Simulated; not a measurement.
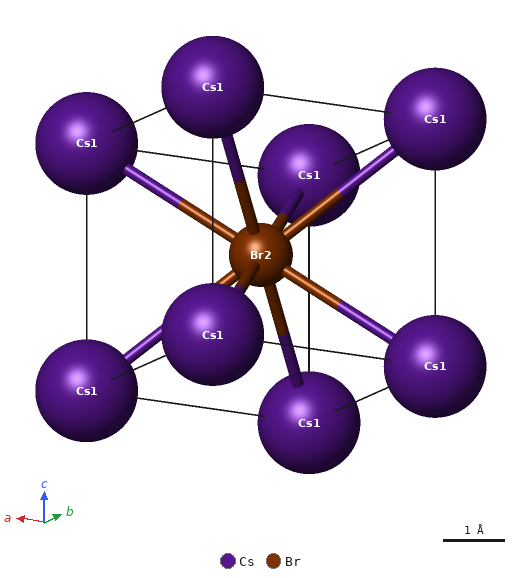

Reference structure: a symmetric starting cell of CsBr (made from another compound by putting Br in place of Cl). A ball-and-stick model of the cell of the calculation, seen from a free direction.

The calculation used DFT PBEsol, scalar-relativistic, plane waves, PAW. Settings: plane-wave cutoff 420 eV; k-point mesh 6 × 6 × 6; occupations gaussian; smearing width 0.02 eV; no spin polarisation.

Change: All lengths are scaled by +1.8 % (volume +5.6 %), the atoms keeping their fractional coordinates. No relaxation follows. The starting cell wasn't computed here and needn't be at equilibrium, so the pressure needn't be due to the change alone.

Input file:
```yaml
crystal:
  lattice:
    - [4.3292457108, 0.0, 0.0]
    - [0.0, 4.3292457108, 0.0]
    - [0.0, 0.0, 4.3292457108]
  atoms:
    - { symbol: Cs, position: [0.0, 0.0, 0.0] }
    - { symbol: Br, position: [0.5, 0.5, 0.5] }
basis:
  ecutwfc: 420
kpoints:
  mp_grid: { grid: [6, 6, 6] }
hamiltonian:
  xc: pbesol
scf:
  occupations: { method: gaussian, width: 0.02 }
output:
  forces: true
  stress: true
  eigenvalues: true
  populations: true
```

Predict the response.

The pressure is −0.8 GPa (not all of it need come from the change, since the unchanged cell can be under pressure at this level too). All forces vanish by symmetry. Among the bonded contacts that change: Br–Cs 3.682 → 3.749 Å. The space group stays Pm-3m (No. 221).

Drawn alike, the variant:

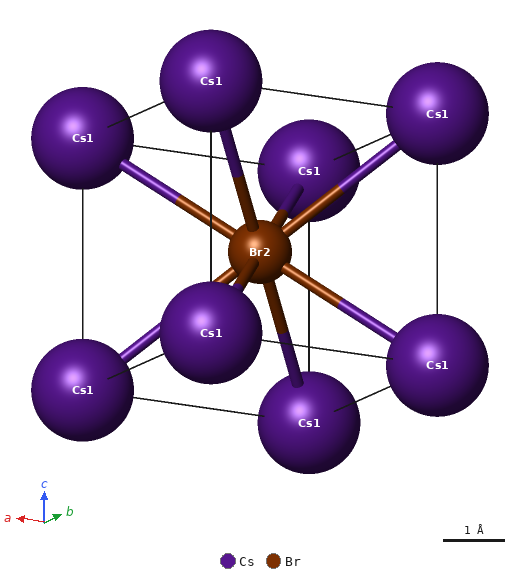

The PBEsol single point behind this (2 atoms in its input) took 1.5 s on one thread (processor not recorded). The program was a development build.
